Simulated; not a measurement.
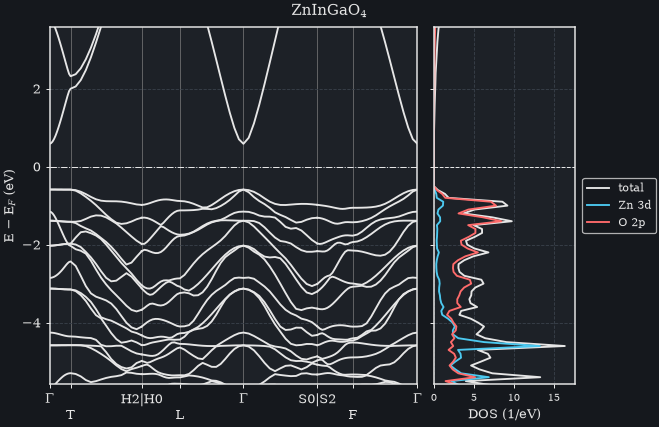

Describe the figure.

Band structure and density of states of ZnInGaO₄, space group R3m, 7 atoms in the cell. Computed with an electronic-structure code: DFT PBEsol, scalar-relativistic, plane waves, PAW, no spin polarisation, 12×12×12 k mesh, 420 eV cutoff, Gaussian smearing of 0.02 eV. Energies are counted from the Fermi level. The partial curves are projected on Löwdin-orthogonalised atomic shells.

The bands leave a gap. The gap along this path is 1.17 eV and direct: both edges lie at Γ. Two bands meet at the valence-band top at Γ: it is doubly degenerate (spin aside). The direct gaps are 1.17 eV at Γ and 2.59 eV at T. By projected weight, the top eV of the valence band is O 2p (85 %).

Timing: the PBEsol single point behind this (7 atoms in its input) took 4 min of wall time on 2 threads of Arm Neoverse V1, with a peak memory of 1.4 GiB. The host was shared, and the program was a development build.
